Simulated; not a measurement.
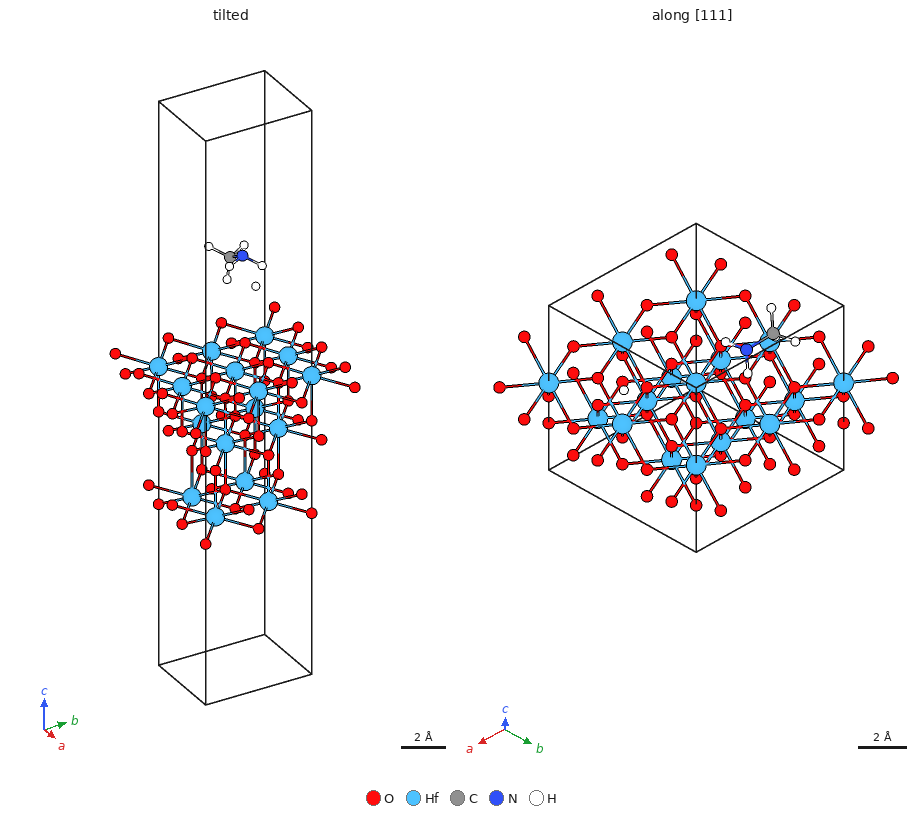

The image is a ball-and-stick drawing of a crystal, viewed slightly off an axis and along [111]. The box is the simulation cell; atoms on or close to its faces, edges and corners are drawn wherever they repeat. Some neighbours outside the box are added. Cell: a = 7.209 Å, b = 7.209 Å, c = 26.881 Å, α = 90.00°, β = 90.00°, γ = 120.00°.

- The stoichiometry is Hf12H5CNO24.
- The cell has 43 atoms, namely 12 Hf, 5 H, 1 C, 1 N, 24 O.
- About every C there are three H and one N in a distorted tetrahedral arrangement (about 1.1 Å to H, 1.5 Å to N). N bonds to two H and one C in a trigonal pyramidal arrangement (about 1.0 Å to H, 1.5 Å to C). Not all metal-metal contacts are counted.

Origin of the cell: a structure as deposited in the Crystallography Open Database, from which, or from its relaxed cell, a slab was cut and an adsorbate added. The atoms were relaxed in a fixed cell with DFT PBE, scalar-relativistic, plane waves, PAW, but for 16 held in place.

Some atoms were held in place while the others relaxed, and force components of up to 0.9 eV/Å remain on the held ones.

Timing: the PBE relaxation behind this (43 atoms in its input) needed 3.7 min on 4 threads of AMD EPYC 9R45 (Zen 5), with a peak memory of 6.2 GiB. Command: `dft run input.yaml --threads 4 --pin off --max-ram 10240MiB --backend cpu --events-out ev --progress --plain --runs-dir out`. The host was shared, and the program was a development build.
